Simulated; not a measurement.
**TaN: density, localisation and related maps**

Input

```
crystal:
  lattice:
    - [-0.9151226559, 1.8302453118, 1.8302453118]
    - [1.8302453118, -0.9151226559, 1.8302453118]
    - [1.8302453118, 1.8302453118, -0.9151226559]
  atoms:
    - { symbol: Ta, position: [0.5, 0.5, 0.5] }
    - { symbol: "N", position: [0.0, 0.0, 0.0] }
basis:
  ecutwfc: 420
kpoints:
  mp_grid: { grid: [20, 20, 20] }
hamiltonian:
  xc: pbesol
scf:
  occupations: { method: gaussian, width: 0.15 }
output:
  forces: true
  stress: true
  eigenvalues: true
  write_density: true
  write_potential: true
  elf: true
  volumetric_format: npy
```

Launched as:

```sh
dft run input.yaml --threads 1 --pin off --max-ram 2560MiB --backend cpu --events-out ev --progress --plain --runs-dir out
```

Below, planes, directions and counts refer to the conventional cell (a = 2.75 Å, b = 2.75 Å, c = 2.75 Å, α = 90.00°, β = 90.00°, γ = 90.00°).

Space group Pm-3m; computed pressure about −8 GPa in this cell.

All numbers below come from an electronic-structure code, DFT PBEsol, scalar-relativistic, plane waves, PAW.

In a PAW calculation such maps are meaningful between the atoms, not at the nuclei.

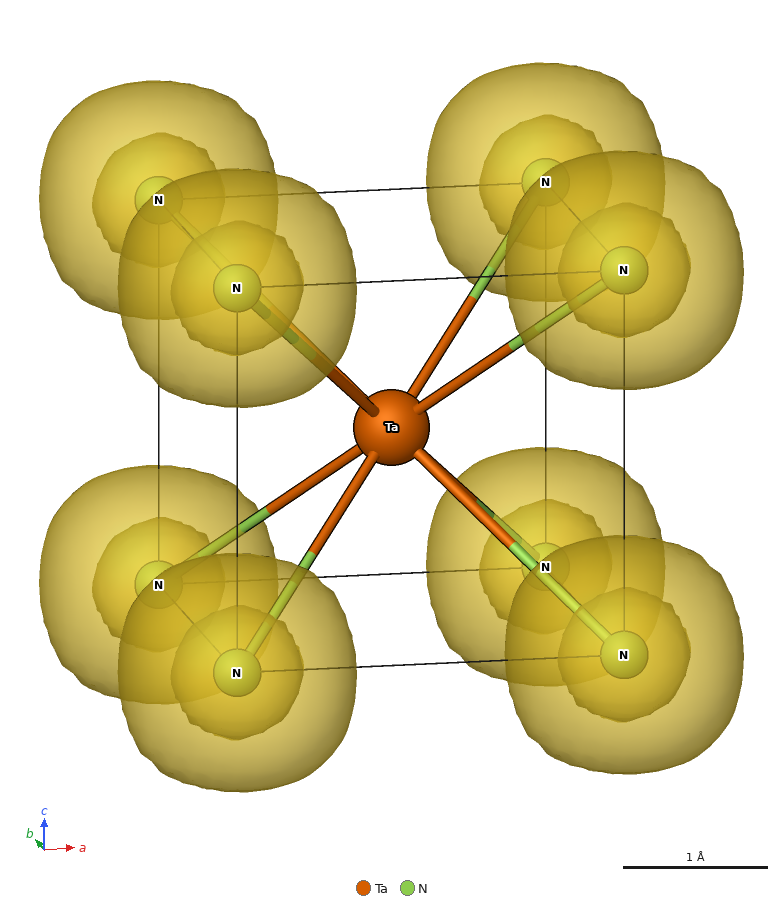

Figure 1. Isosurface of the electron localisation function at 0.7 (yellow), seen slightly off an axis. Only the valence region is drawn (cores and ρ < 0.01 e/Å³ removed). Sticks mark near contacts.

Question: Where are the electrons localised?

Answer: The ELF exceeds this value in one region wrapped around N (its valence shell), counted in one cell of 2 atoms. Regions shared between cells count once.


Ta–N (2.38 Å): the ELF peaks at about 0.80 in the valence shell of N, 0.7 Å from its nucleus, and is about 0.15 at the midpoint (no localised pair shows between them). Ta–Ta (2.75 Å): the ELF is about 0.45 at the midpoint.

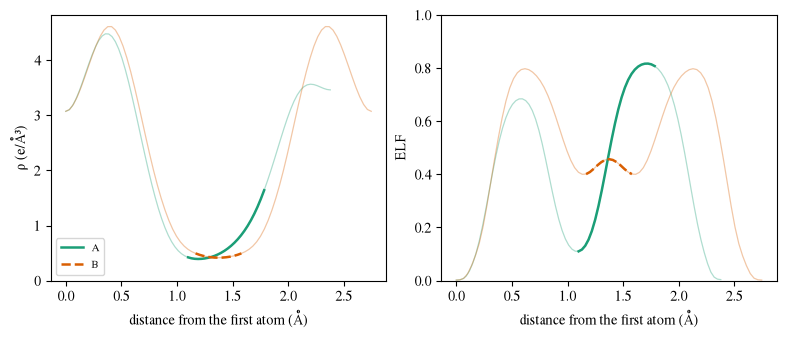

Figure 2. Valence pseudo-density and electron localisation function along straight lines between neighbouring atoms. Thin, pale parts lie inside the atomic spheres.

Question: Which curve belongs to which contact (Ta–N and Ta–Ta)? The first atom named is at distance zero.

Answer: Curve A: Ta–N (2.38 Å): ρ at the midpoint is about 0.39 e/Å³; the ELF peaks at about 0.80 in the valence shell of N, 0.7 Å from its nucleus, and is about 0.15 at the midpoint (no shared electron pair shows on this line). Curve B: Ta–Ta (2.75 Å): ρ is about 0.42 e/Å³ halfway; the ELF is about 0.45 at the midpoint.

Question: Does the calculation make it a metal, or give it a gap?

Answer: It has no gap at the Fermi level in this calculation; for some compounds with open d or f shells that is a failure of the functional, or of the magnetic order tried, and not a property.

A run of the PBEsol single point behind this (2 atoms in its input) took 5.6 s of wall time on one thread of Intel Xeon at 2.7 GHz, with a peak memory of 0.38 GiB. The host was shared, so the time is rough. The program was a development build.
